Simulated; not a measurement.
Consider TaSe2.

Input

```
crystal:
  lattice:
    - [1.711706459, 0.9882541849, 6.2710500501]
    - [-1.711706459, 0.9882541849, 6.2710500501]
    - [0.0, -1.9765083698, 6.2710500501]
  atoms:
    - { symbol: Ta, position: [5.85e-07, 5.85e-07, 5.85e-07] }
    - { symbol: Se, position: [0.244176913, 0.244176913, 0.244176913] }
    - { symbol: Se, position: [0.422822502, 0.422822502, 0.422822502] }
basis:
  ecutwfc: 420
kpoints:
  mp_grid: { grid: [12, 12, 12] }
hamiltonian:
  xc: pbe
  dispersion: d3bj
scf:
  occupations: { method: gaussian, width: 0.1 }
output:
  forces: true
  stress: true
  eigenvalues: true
  write_density: true
  write_potential: true
  elf: true
  volumetric_format: npy
relax:
  adjacent_minimum: "off"
  f_tol: 0.02
  max_steps: 70
  cell: { stress_tol: 0.1 }
```

Run with:

```sh
dft run input.yaml --threads 2 --pin off --max-ram 5120MiB --backend cpu --events-out ev --progress --plain --runs-dir out
```

Below, planes, directions and counts refer to the conventional cell (a = 3.42 Å, b = 3.42 Å, c = 18.81 Å, α = 90.00°, β = 90.00°, γ = 120.00°).

The fields are those of the relaxed geometry.

Space group R3m; a cell that goes back to a database of computed crystals (as listed there, or changed since), not necessarily the ambient phase; computed without spin polarisation.

Level of theory: DFT PBE+D3(BJ), scalar-relativistic, plane waves, PAW.

Question: What can the converged valence pseudo-density and electron localisation function tell about the bonding?

Answer: Ta–Se (2.59 Å): ρ is about 0.49 e/Å³ halfway; the ELF is about 0.50 at the midpoint.

Question: Metal or insulator at this level of theory?

Answer: It has no gap at the Fermi level in this calculation; for some compounds with open d or f shells that is a failure of the functional, or of the magnetic order tried, and not a property.

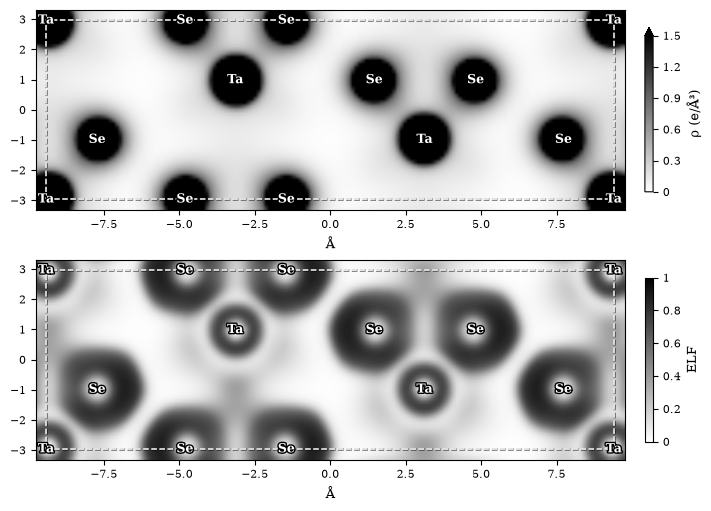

Computed valence pseudo-density and electron localisation function on the (110) plane of the conventional cell, in this order. 

In a PAW calculation such maps are meaningful between the atoms, not at the nuclei.

Cost: a run of the PBE+D3(BJ) cell relaxation behind this (3 atoms in its input) needed 19 s on 2 threads of Intel Xeon Platinum 8559C (Emerald Rapids), with a peak memory of 0.66 GiB. The host was shared, and the program was a development build.
